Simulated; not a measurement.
System: TiSi2.

```yaml
crystal:
  lattice:
    - [4.77300, 0.00000, 0.00000]
    - [0.00000, 8.23600, 0.00000]
    - [0.00000, 0.00000, 8.52300]
  atoms:
    - { symbol: Ti, position: [0.75000, 0.25000, 0.25000] }
    - { symbol: Ti, position: [0.25000, 0.75000, 0.25000] }
    - { symbol: Ti, position: [0.25000, 0.25000, 0.75000] }
    - { symbol: Ti, position: [0.75000, 0.75000, 0.75000] }
    - { symbol: Ti, position: [0.50000, 0.00000, 0.00000] }
    - { symbol: Ti, position: [0.00000, 0.50000, 0.00000] }
    - { symbol: Ti, position: [0.00000, 0.00000, 0.50000] }
    - { symbol: Ti, position: [0.50000, 0.50000, 0.50000] }
    - { symbol: Si, position: [0.25000, 0.08300, 0.25000] }
    - { symbol: Si, position: [0.75000, 0.58300, 0.25000] }
    - { symbol: Si, position: [0.75000, 0.08300, 0.75000] }
    - { symbol: Si, position: [0.25000, 0.58300, 0.75000] }
    - { symbol: Si, position: [0.25000, 0.41700, 0.25000] }
    - { symbol: Si, position: [0.75000, 0.91700, 0.25000] }
    - { symbol: Si, position: [0.75000, 0.41700, 0.75000] }
    - { symbol: Si, position: [0.25000, 0.91700, 0.75000] }
    - { symbol: Si, position: [0.00000, 0.16700, 0.00000] }
    - { symbol: Si, position: [0.50000, 0.66700, 0.00000] }
    - { symbol: Si, position: [0.50000, 0.16700, 0.50000] }
    - { symbol: Si, position: [0.00000, 0.66700, 0.50000] }
    - { symbol: Si, position: [0.50000, 0.33300, 0.00000] }
    - { symbol: Si, position: [0.00000, 0.83300, 0.00000] }
    - { symbol: Si, position: [0.00000, 0.33300, 0.50000] }
    - { symbol: Si, position: [0.50000, 0.83300, 0.50000] }
```

Space group Fddd; computed pressure about 2 GPa in this cell; computed without spin polarisation.

Level of theory: DFT, PBE, PAW with the program's default frozen-core files, scalar-relativistic.

Predict the valence pseudo-density and electron localisation function between the atoms.

Ti–Si (2.74 Å): ρ at the midpoint is about 0.25 e/Å³; the ELF peaks at about 0.75 in the valence shell of Si, 1.0 Å from its nucleus, and is about 0.40 at the midpoint.

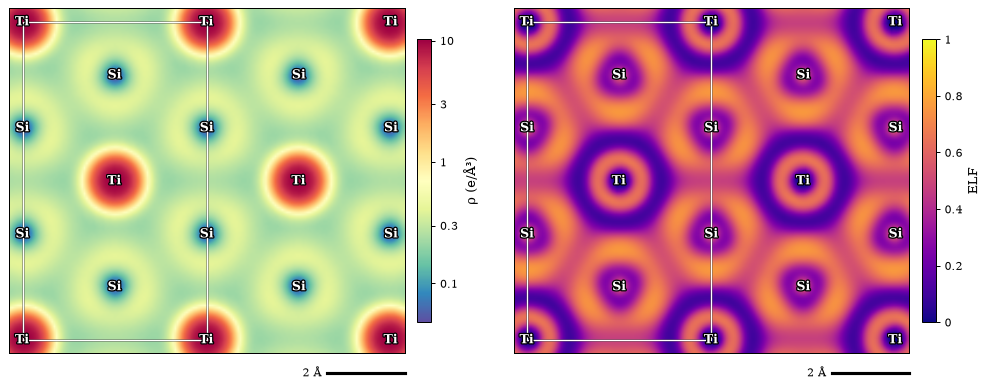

Computed valence pseudo-density and electron localisation function on the (001) plane of the conventional cell, in this order. 

Run time: the run behind this (6 atoms in its input) took 31 s of wall time on 2 threads of Intel Xeon 6975P-C (Granite Rapids), with a peak memory of 0.55 GiB. The command was `dft run input.yaml --threads 2 --pin off --max-ram 6144MiB --backend cpu --events-out ev --progress --plain --runs-dir out`. The host was shared, and the program was a development build.
